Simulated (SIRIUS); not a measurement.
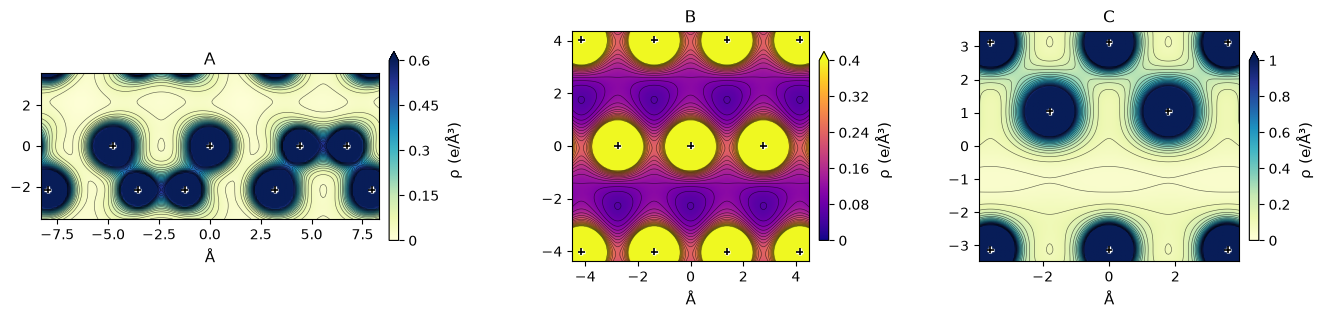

The total electron density of 3 systems, each on a plane through atoms (crosses mark nuclei in the plane).

The calculation used Kohn-Sham DFT of a periodic cell, PBE, all-electron FP-LAPW in SIRIUS 7.12.0.

System 1: GaSe, the (110) plane of the conventional cell. Space group P6₃/mmc; not relaxed (largest force 1.2 eV/Å).

```
CELL_PARAMETERS angstrom
3.74200 0.00000 0.00000
-1.87100 3.24067 0.00000
0.00000 0.00000 15.91900
ATOMIC_POSITIONS crystal
Se 0.66667 0.33333 0.40000
Se 0.33333 0.66667 0.90000
Se 0.66667 0.33333 0.10000
Se 0.33333 0.66667 0.60000
Ga 0.66667 0.33333 0.82300
Ga 0.33333 0.66667 0.32300
Ga 0.66667 0.33333 0.67700
Ga 0.33333 0.66667 0.17700
```

System 2: GaAs, the (110) plane of the conventional cell. Space group P-6m2; a structure from a database of computed crystals, not necessarily the ambient phase; a generated structure, not necessarily the stable one.

System 3: Ga, the (001) plane of the conventional cell. Space group C2/c.

Q: Which map belongs to which system?

A: Panel A is system 1, GaSe: the plane holds Se and Ga. Ga–Ga (2.32 Å): ρ is about 0.54 e/Å³ halfway. Panel B is system 3, Ga: the plane holds Ga. Ga–Ga (2.77 Å): the density is about 0.23 e/Å³ at the midpoint. Panel C is system 2, GaAs: the plane holds Ga and As. Ga–As (2.74 Å): the density is about 0.28 e/Å³ at the midpoint.

Wall time of the runs: PBE single point (2 runs, 2 atoms), 58 s to 2.2 min each; PBE band structure (8 atoms), 37 min. They ran on one thread of Arm Neoverse V2. Each time covers all that its run computed. The hosts were shared with other jobs.
